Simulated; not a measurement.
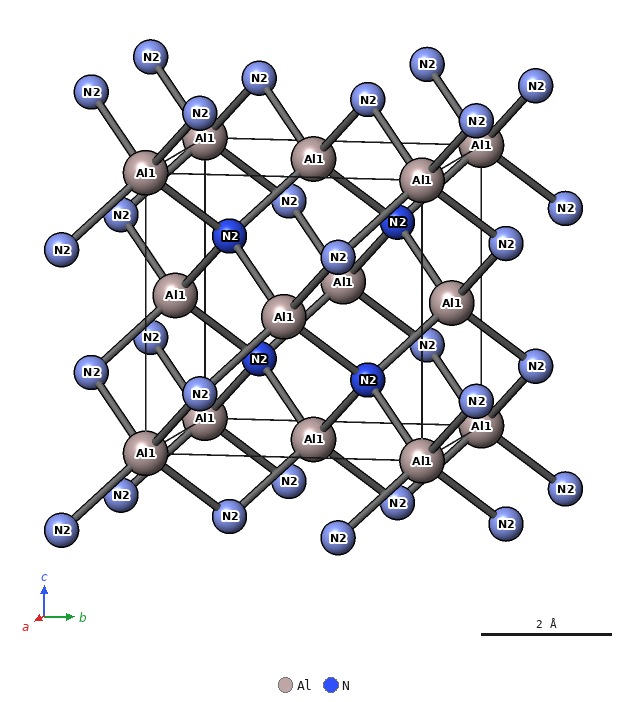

The input geometry (ball-and-stick view of the cell 4 times as large as that of the calculation, set on its symmetry axes, seen slightly off an axis; neighbours outside the cell are drawn fainter; atoms are numbered from 1 in the order of the input). Near neighbours in the crystal (not all of them lie inside the picture): Al has 4 N at 1.89 Å; N has 4 Al at 1.89 Å.

# Run report: AlN, geometry relaxation (part 1 of 2)

- system: AlN (F-43m, 2 atoms in the cell)
- method: DFT, r2SCAN, plane waves, PAW, no spin polarisation

The structure derives from a Materials Project entry. Some settings of this run were made unusual or wrong on purpose. Figures and captions count atoms from 1; the log counts them from 0 in places.

Input:
```yaml
crystal:
  lattice:
    - [0.0, 2.1839935596, 2.1839935596]
    - [2.1839935596, 0.0, 2.1839935596]
    - [2.1839935596, 2.1839935596, 0.0]
  atoms:
    - { symbol: Al, position: [0.0, 0.0, 0.0] }
    - { symbol: "N", position: [0.75, 0.75, 0.75] }
basis:
  ecutwfc: 500
kpoints:
  mp_grid: { grid: [1, 1, 1] }
hamiltonian:
  xc: r2scan
scf:
  occupations: { method: gaussian, width: 0.02 }
  max_iter: 50
output:
  forces: true
  eigenvalues: true
  stress: true
relax:
  adjacent_minimum: "off"
  f_tol: 0.01
  max_steps: 80
  cell: { stress_tol: 0.05 }
```

Run as:
```bash
dft run input.yaml --threads 1 --pin off --max-ram 3072MiB --backend cpu --events-out ev --progress --plain --runs-dir out
```

Output:
```
The last accepted step is kept in [file] (removed where the run ends without a failure and the disk answers)
Engine: dft, aarch64-unknown-linux-gnu
Pseudopotentials: kind: paw
Pseudopotential: Al, paw, valence charge 3, recommended cutoff 500 eV (meta_gga), Al.paw
Pseudopotential: N, paw, valence charge 5, recommended cutoff 500 eV (meta_gga), N.paw
Functional definition: r2SCAN
  parameter k0 = 0.174
  parameter k1 = 0.065
  parameter a1 = 4.9479
  exchange = r2scan_x(k0 = k0, k1 = k1, a1 = a1)
  correlation = r2scan_c
Crystal: 2 atoms, lattice volume = 20.835 Å³
Basis set: ecut = 500 eV, 531 PW (Γ), exchange–correlation on 96×96×96 points (64 copies of the dense FFT grid, shifted against one another)
Bands: 8, of which v1, the nominal top of the filled ones, is band 4 counted from 1 (3 counted from 0)
Symmetry: 24 space group operations
Space group: F-43m (ITA 216), of the structure as read, at distance tolerance 2.8e-5 Å
k-points: 1
Non-local potential: Al, projectors of the file, l = 0: 2, l = 1: 2, l = 2: 1
Non-local potential: N, projectors of the file, l = 0: 2, l = 1: 2, l = 2: 1
PAW form: soft (Blöchl's): semilocal exchange-correlation on the pseudo side does not see the compensation charge
PAW frozen core: Al, regenerated for the run's functional (the file was generated under x = pbe(κ = 0.804, μ = 0.2195149727645171), c = pbe(β = 0.06672455060314922))
PAW frozen core: N, regenerated for the run's functional (the file was generated under x = pbe(κ = 0.804, μ = 0.2195149727645171), c = pbe(β = 0.06672455060314922))
PAW one-centre angular grid: Al, 302 points (default); XC on 160 Gauss nodes
PAW one-centre angular grid: N, 302 points (default); XC on 160 Gauss nodes
Initial density: superposition of atomic densities (neutral atoms: chi_scale 0, normalization atom), corrected by the library's trained network
Initial wavefunctions: pseudopotential atomic-orbital guess
Functional: x = r2scan, c = r2scan; τ floored in thin density (d = 2e-4 eV/Å³)
SCF iter   1: F=—  HF=-917.569388 eV  |F-HF|=—  |Δ(HF+E_count)|=         —  Δρ=1.32e-1  dr2=4.01e0  dr2_τ=1.31e0  ethr=1.77e-3  ⟨swp⟩=5.0  Hψ=60  notcnv=0
preconditioner: auto → none  [insulator: Δε(μ)=4.771 eV  Ē_g=15.303 eV  σ=0.020 eV  W_gap=1.00  n_scr=0 (ndim 8)  ℏωp=23.0 eV  f_vac=0.000  D(μ)=0.00/eV (n_scr^D=0)  ε∞_Penn≈3.3]
SCF iter   2: F=—  HF=-916.699875 eV  |F-HF|=—  |Δ(HF+E_count)|=   8.70e-1  Δρ=5.13e-2  dr2=2.43e-1  dr2_τ=1.50e-1  ethr=1.77e-3  ⟨swp⟩=3.0  Hψ=27  notcnv=0
SCF iter   3: F=—  HF=-916.706402 eV  |F-HF|=—  |Δ(HF+E_count)|=   6.53e-3  Δρ=1.97e-2  dr2=3.59e-2  dr2_τ=3.78e-3  ethr=1.77e-3  ⟨swp⟩=2.0  Hψ=15  notcnv=0
SCF iter   4: F=—  HF=-916.721763 eV  |F-HF|=—  |Δ(HF+E_count)|=   1.54e-2  Δρ=7.84e-4  dr2=6.07e-5  dr2_τ=1.54e-5  ethr=4.48e-4  ⟨swp⟩=3.0  Hψ=16  notcnv=0
SCF iter   5: F=—  HF=-916.721766 eV  |F-HF|=—  |Δ(HF+E_count)|=   3.18e-6  Δρ=1.96e-4  dr2=3.41e-6  dr2_τ=6.24e-7  ethr=7.59e-7  ⟨swp⟩=1.0  Hψ=8  notcnv=0
SCF iter   6: F=-916.721768 eV  HF=-916.721768 eV  |F-HF|=1.62e-8  |Δ(HF+E_count)|=   2.05e-6  Δρ=1.26e-5  dr2=3.34e-8  dr2_τ=4.96e-10  ethr=1.25e-9  ⟨swp⟩=4.0  Hψ=41  notcnv=0
SCF 1 converged in 6 iterations: F = -916.721768 eV  dr2 = 3.34e-8
  greatest PAW one-centre occupation: 0.743 electrons in one spin orbital (limit 2), on the N atom at site 1 (counted from 0), in its partial waves of l = 1
relax step   1: F+E_penalty+E_count = -916.72176793 eV  Δ(F+E_penalty+E_count) = +0.000e0 eV  max|allowed force component| = 1.551e-24 eV/Å  Δτ_max = 0.0000 Å  P = +20.242 GPa  Ω = 20.835 Å³  (6 SCF iters, dr2 threshold 1.00e-7 eV, accepted)
Crystal: 2 atoms, lattice volume = 21.877 Å³
Basis set: ecut = 500 eV, 537 PW (Γ), exchange–correlation on 96×96×96 points (64 copies of the dense FFT grid, shifted against one another)
Initial density: handed on by an earlier stage of this run
Initial wavefunctions: those handed on with the density
iter 1 solved again at ethr=6.11e-4 eV; its pass at ethr=3.10e-3 eV (dr2=4.89e-2 eV) is discarded
SCF iter   1: F=—  HF=-916.828454 eV  |F-HF|=—  |Δ(HF+E_count)|=         —  Δρ=1.40e-2  dr2=4.90e-2  dr2_τ=1.99e-2  ethr=6.11e-4  ⟨swp⟩=1.0  Hψ=68  notcnv=0
preconditioner: auto → none  [insulator: Δε(μ)=3.494 eV  Ē_g=13.186 eV  σ=0.020 eV  W_gap=1.00  n_scr=0 (ndim 8)  ℏωp=22.5 eV  f_vac=0.010  D(μ)=0.00/eV (n_scr^D=0)  ε∞_Penn≈3.9]
SCF iter   2: F=—  HF=-916.817995 eV  |F-HF|=—  |Δ(HF+E_count)|=   1.05e-2  Δρ=5.08e-3  dr2=3.14e-3  dr2_τ=1.83e-3  ethr=6.11e-4  ⟨swp⟩=2.0  Hψ=15  notcnv=0
SCF iter   3: F=—  HF=-916.818013 eV  |F-HF|=—  |Δ(HF+E_count)|=   1.78e-5  Δρ=1.63e-3  dr2=4.32e-4  dr2_τ=3.15e-5  ethr=3.92e-5  ⟨swp⟩=2.0  Hψ=15  notcnv=0
SCF iter   4: F=—  HF=-916.818306 eV  |F-HF|=—  |Δ(HF+E_count)|=   2.93e-4  Δρ=2.15e-4  dr2=5.63e-6  dr2_τ=4.47e-7  ethr=5.40e-6  ⟨swp⟩=3.0  Hψ=13  notcnv=0
SCF iter   5: F=—  HF=-916.818315 eV  |F-HF|=—  |Δ(HF+E_count)|=   8.26e-6  Δρ=1.83e-5  dr2=2.50e-8  dr2_τ=4.12e-9  ethr=2.50e-9  ⟨swp⟩=4.0  Hψ=42  notcnv=0
SCF iter   6: F=-916.818315 eV  HF=-916.818315 eV  |F-HF|=3.71e-10  |Δ(HF+E_count)|=   4.40e-8  Δρ=2.01e-6  dr2=7.34e-10  dr2_τ=5.36e-11  ethr=3.12e-10  ⟨swp⟩=1.0  Hψ=24  notcnv=0
SCF 2 converged in 6 iterations: F = -916.818315 eV  dr2 = 7.34e-10
  greatest PAW one-centre occupation: 0.731 electrons in one spin orbital (limit 2), on the N atom at site 1 (counted from 0), in its partial waves of l = 1
relax step   2: F+E_penalty+E_count = -916.81831472 eV  Δ(F+E_penalty+E_count) = -9.655e-2 eV  max|allowed force component| = 2.854e-25 eV/Å  Δτ_max = 0.0000 Å  P = +9.905 GPa  Ω = 21.877 Å³  energy of the carried Pulay correction = -3.424e-4 eV  (6 SCF iters, dr2 threshold 2.00e-7 eV, accepted)
Crystal: 2 atoms, lattice volume = 22.977 Å³
Basis set: ecut = 500 eV, 561 PW (Γ), exchange–correlation on 96×96×96 points (64 copies of the dense FFT grid, shifted against one another)
iter 1 solved again at ethr=5.97e-4 eV; its pass at ethr=3.10e-3 eV (dr2=4.78e-2 eV) is discarded
SCF iter   1: F=—  HF=-916.864070 eV  |F-HF|=—  |Δ(HF+E_count)|=         —  Δρ=1.33e-2  dr2=4.79e-2  dr2_τ=1.93e-2  ethr=5.97e-4  ⟨swp⟩=1.0  Hψ=68  notcnv=0
preconditioner: auto → none  [insulator: Δε(μ)=3.053 eV  Ē_g=12.629 eV  σ=0.020 eV  W_gap=1.00  n_scr=0 (ndim 8)  ℏωp=21.9 eV  f_vac=0.015  D(μ)=0.00/eV (n_scr^D=0)  ε∞_Penn≈4.0]
SCF iter   2: F=—  HF=-916.854346 eV  |F-HF|=—  |Δ(HF+E_count)|=   9.72e-3  Δρ=5.20e-3  dr2=3.59e-3  dr2_τ=1.87e-3  ethr=5.97e-4  ⟨swp⟩=2.0  Hψ=15  notcnv=0
SCF iter   3: F=—  HF=-916.854226 eV  |F-HF|=—  |Δ(HF+E_count)|=   1.20e-4  Δρ=1.60e-3  dr2=4.55e-4  dr2_τ=3.05e-5  ethr=4.49e-5  ⟨swp⟩=2.0  Hψ=12  notcnv=0
SCF iter   4: F=—  HF=-916.854545 eV  |F-HF|=—  |Δ(HF+E_count)|=   3.19e-4  Δρ=1.97e-4  dr2=5.10e-6  dr2_τ=3.97e-7  ethr=5.68e-6  ⟨swp⟩=3.0  Hψ=13  notcnv=0
SCF iter   5: F=—  HF=-916.854550 eV  |F-HF|=—  |Δ(HF+E_count)|=   4.68e-6  Δρ=1.83e-5  dr2=2.59e-8  dr2_τ=3.93e-9  ethr=2.50e-9  ⟨swp⟩=4.0  Hψ=45  notcnv=0
SCF iter   6: F=-916.854550 eV  HF=-916.854550 eV  |F-HF|=3.80e-10  |Δ(HF+E_count)|=   4.31e-8  Δρ=2.04e-6  dr2=7.89e-10  dr2_τ=5.87e-11  ethr=3.24e-10  ⟨swp⟩=1.0  Hψ=24  notcnv=0
SCF 3 converged in 6 iterations: F = -916.854550 eV  dr2 = 7.89e-10
  greatest PAW one-centre occupation: 0.719 electrons in one spin orbital (limit 2), on the N atom at site 1 (counted from 0), in its partial waves of l = 1
relax step   3: F+E_penalty+E_count = -916.85454976 eV  Δ(F+E_penalty+E_count) = -3.624e-2 eV  max|allowed force component| = 4.308e-26 eV/Å  Δτ_max = 0.0000 Å  P = +1.061 GPa  Ω = 22.977 Å³  energy of the carried Pulay correction = -6.864e-4 eV  (6 SCF iters, dr2 threshold 2.00e-7 eV, accepted)
Crystal: 2 atoms, lattice volume = 23.127 Å³
iter 1 solved again at ethr=1.02e-5 eV; its pass at ethr=3.10e-3 eV (dr2=8.15e-4 eV) is discarded
SCF iter   1: F=—  HF=-916.855164 eV  |F-HF|=—  |Δ(HF+E_count)|=         —  Δρ=1.71e-3  dr2=7.90e-4  dr2_τ=3.22e-4  ethr=1.02e-5  ⟨swp⟩=1.0  Hψ=58  notcnv=0
preconditioner: auto → none  [insulator: Δε(μ)=3.042 eV  Ē_g=12.676 eV  σ=0.020 eV  W_gap=1.00  n_scr=0 (ndim 8)  ℏωp=21.8 eV  f_vac=0.000  D(μ)=0.00/eV (n_scr^D=0)  ε∞_Penn≈4.0]
SCF iter   2: F=—  HF=-916.854989 eV  |F-HF|=—  |Δ(HF+E_count)|=   1.76e-4  Δρ=6.75e-4  dr2=6.12e-5  dr2_τ=3.11e-5  ethr=9.87e-6  ⟨swp⟩=2.0  Hψ=12  notcnv=0
SCF iter   3: F=—  HF=-916.854991 eV  |F-HF|=—  |Δ(HF+E_count)|=   2.36e-6  Δρ=2.07e-4  dr2=7.64e-6  dr2_τ=5.00e-7  ethr=7.65e-7  ⟨swp⟩=2.0  Hψ=11  notcnv=0
SCF iter   4: F=-916.854996 eV  HF=-916.854996 eV  |F-HF|=4.02e-8  |Δ(HF+E_count)|=   5.24e-6  Δρ=2.37e-5  dr2=7.49e-8  dr2_τ=5.75e-9  ethr=2.50e-9  ⟨swp⟩=3.0  Hψ=29  notcnv=0
SCF 4 converged in 4 iterations: F = -916.854996 eV  dr2 = 7.49e-8
  greatest PAW one-centre occupation: 0.718 electrons in one spin orbital (limit 2), on the N atom at site 1 (counted from 0), in its partial waves of l = 1
relax step   4: F+E_penalty+E_count = -916.85499631 eV  Δ(F+E_penalty+E_count) = -4.466e-4 eV  max|allowed force component| = 6.617e-24 eV/Å  Δτ_max = 0.0000 Å  P = -0.006 GPa  Ω = 23.127 Å³  energy of the carried Pulay correction = -7.319e-4 eV  (4 SCF iters, dr2 threshold 2.00e-7 eV, accepted)
Initial wavefunctions: pseudopotential atomic-orbital guess (no wavefunctions were taken with the density)
iter 1 solved again at ethr=7.57e-9 eV; its pass at ethr=3.10e-3 eV (dr2=6.05e-7 eV) is discarded
SCF iter   1: F=—  HF=-916.855202 eV  |F-HF|=—  |Δ(HF+E_count)|=         —  Δρ=1.25e-4  dr2=2.46e-7  dr2_τ=7.77e-7  ethr=7.57e-9  ⟨swp⟩=3.0  Hψ=77  notcnv=0
preconditioner: auto → none  [insulator: Δε(μ)=3.050 eV  Ē_g=12.694 eV  σ=0.020 eV  W_gap=1.00  n_scr=0 (ndim 8)  ℏωp=21.8 eV  f_vac=0.000  D(μ)=0.00/eV (n_scr^D=0)  ε∞_Penn≈4.0]
SCF iter   2: F=—  HF=-916.855215 eV  |F-HF|=—  |Δ(HF+E_count)|=   1.28e-5  Δρ=6.29e-5  dr2=6.35e-8  dr2_τ=3.30e-7  ethr=3.07e-9  ⟨swp⟩=2.0  Hψ=12  notcnv=0
SCF iter   3: F=—  HF=-916.855218 eV  |F-HF|=—  |Δ(HF+E_count)|=   2.59e-6  Δρ=5.10e-6  dr2=4.44e-9  dr2_τ=5.72e-10  ethr=7.93e-10  ⟨swp⟩=2.0  Hψ=12  notcnv=0
SCF iter   4: F=—  HF=-916.855218 eV  |F-HF|=—  |Δ(HF+E_count)|=  1.89e-10  Δρ=1.04e-6  dr2=6.27e-11  dr2_τ=5.51e-11  ethr=5.55e-11  ⟨swp⟩=2.0  Hψ=11  notcnv=0
SCF iter   5: F=-916.855218 eV  HF=-916.855218 eV  |F-HF|=1.16e-11  |Δ(HF+E_count)|=  3.48e-10  Δρ=2.37e-7  dr2=3.77e-12  dr2_τ=1.17e-12  ethr=1.00e-12  ⟨swp⟩=5.0  Hψ=28  notcnv=0
SCF 5 converged in 5 iterations: F = -916.855218 eV  dr2 = 3.77e-12
relax step   5: F+E_penalty+E_count = -916.85521759 eV  Δ(F+E_penalty+E_count) = -2.213e-4 eV  max|allowed force component| = 3.399e-27 eV/Å  Δτ_max = 0.0000 Å  P = -0.021 GPa  Ω = 23.127 Å³  stress off target by 2.15e-2 GPa  SCF on the basis re-selected at this cell (its energy is not comparable with the rows above)  (5 SCF iters)
```

Cost: the run behind this (2 atoms in its input) took 2.8 s (wall time) on one thread of Arm Neoverse V2, with a peak memory of 0.3 GiB. The host was shared, so the time is rough. The program was a development build.
